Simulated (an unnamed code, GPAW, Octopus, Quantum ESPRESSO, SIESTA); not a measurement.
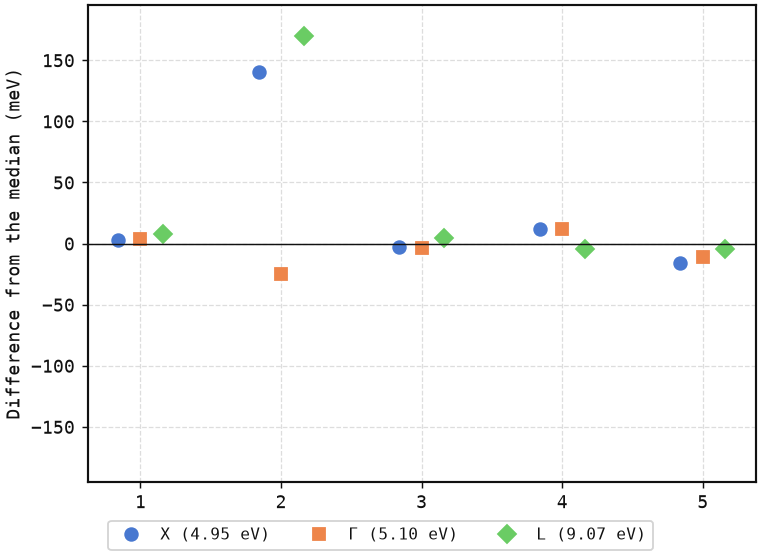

Lowest conduction level at each named k point, counted from the valence-band top at Γ, for antifluorite-type Li₂O, space group Fm-3m (No. 225), 3 atoms in the primitive cell; cubic a = 4.654 Å. Five programs ran PBE (no spin polarisation, no spin-orbit coupling) on the same cell and 10×10×10 k mesh. The plot shows each result less the median of the plane-wave and real-space runs, which the legend gives.

### The programs are the unnamed code, GPAW, Octopus, Quantum ESPRESSO and SIESTA. Which number lies farthest out, and which program is it likely to be?

Number 2, off by +169 meV at L; it is SIESTA (local basis). The numbers: 1 the unnamed code; 2 SIESTA; 3 Quantum ESPRESSO; 4 Octopus; 5 GPAW.

The plane-wave and real-space programs (unnamed code, Octopus, Quantum ESPRESSO and GPAW) agree within 29 meV at these points; their potentials differ as well, also in the shells treated as valence. SIESTA departs by up to +169 meV (at L).

```
         program             kind  valence electrons  X (eV)  Γ (eV)  L (eV)
         unnamed      plane waves                 12   4.948   5.106   9.073
          SIESTA      local basis                 12   5.085   5.077   9.235
Quantum ESPRESSO      plane waves                 12   4.942   5.098   9.070
         Octopus  real-space grid                 12   4.957   5.114   9.061
            GPAW      plane waves                  8   4.929   5.091   9.061
```

Settings. Unnamed-code PAW, 420 eV cutoff, Fermi-Dirac smearing of 0.05 eV (unnamed code). PseudoDojo 0.4 standard (PBE files), Fermi-Dirac smearing of 0.05 eV (SIESTA 5.4.2). SSSP 1.3 efficiency PBE, 748 eV cutoff, Fermi-Dirac smearing of 0.05 eV (Quantum ESPRESSO 7.5). pseudodojo_pbe (PseudoDojo 0.5, PBE), Fermi-Dirac smearing of 0.05 eV (Octopus 16.4). GPAW PAW data sets (gpaw-data 1.2.1), 800 eV cutoff, Fermi-Dirac smearing of 0.05 eV (GPAW 26.7.0).

LDA, GGA and most meta-GGA functionals understate gaps. The cell comes from a database of computed structures, and whether it is the stable form of this composition wasn't checked. SIESTA: the basis of atomic orbitals isn't converged, which shifts gaps and empty levels.

Wall time of the runs with 3 atoms in the input: PBE single point in the unnamed code, 1.9 s. They ran on one thread of various Arm Neoverse and Intel Xeon processors. The hosts were shared, so the times are rough. The unnamed code was a development build.
